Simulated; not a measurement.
A periodic structure is given below.

```yaml
crystal:
  lattice:
    - [4.76768, 0.00000, 0.00000]
    - [0.00000, 4.76768, 0.00000]
    - [0.00000, 0.00000, 4.76768]
  atoms:
    - { symbol: Cd, position: [0.00000, 0.00000, 0.00000] }
    - { symbol: O, position: [0.50000, 0.00000, 0.00000] }
    - { symbol: Cd, position: [0.00000, 0.50000, 0.50000] }
    - { symbol: O, position: [0.50000, 0.50000, 0.50000] }
    - { symbol: Cd, position: [0.50000, 0.00000, 0.50000] }
    - { symbol: O, position: [0.00000, 0.00000, 0.50000] }
    - { symbol: Cd, position: [0.50000, 0.50000, 0.00000] }
    - { symbol: O, position: [0.00000, 0.50000, 0.00000] }
```

Characterise the structure given above.

It has the composition CdO. It belongs to space group Fm-3m (No. 225) and has a face-centred cubic lattice. This arrangement goes by the name rock salt (NaCl type). Atoms per cell: 8 (4 Cd, 4 O). Cd is linked to six O in an octahedral arrangement at 2.38 Å. Each O has six Cd in an octahedral arrangement at 2.38 Å. The bonds build a three-dimensional framework.

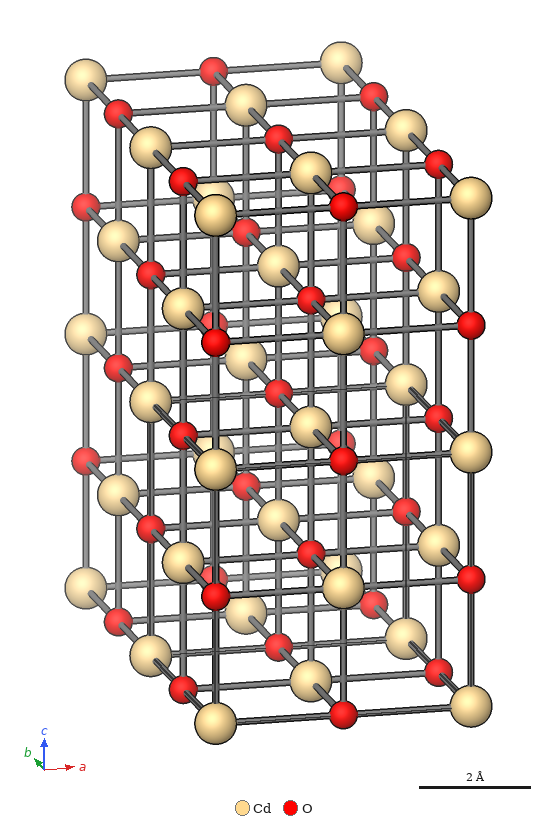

An orthographic ball-and-stick view of the structure, slightly off an axis. One conventional unit cell is drawn solid; the view covers 1×2×2 cells.

The structure comes from a structure as deposited in the Crystallography Open Database. Earlier steps of the study may have refined or changed the cell and positions. A calculation with the program used it as input.

A run of the PBE single point behind this (2 atoms in its input) took 8.8 s of wall time on one thread of AMD EPYC 9R45 (Zen 5). Command: `dft run input.yaml --threads 1 --pin off --max-ram 2560MiB --backend cpu --events-out ev --progress --plain --runs-dir out`. The host was shared, so the time is rough. The program was a development build.
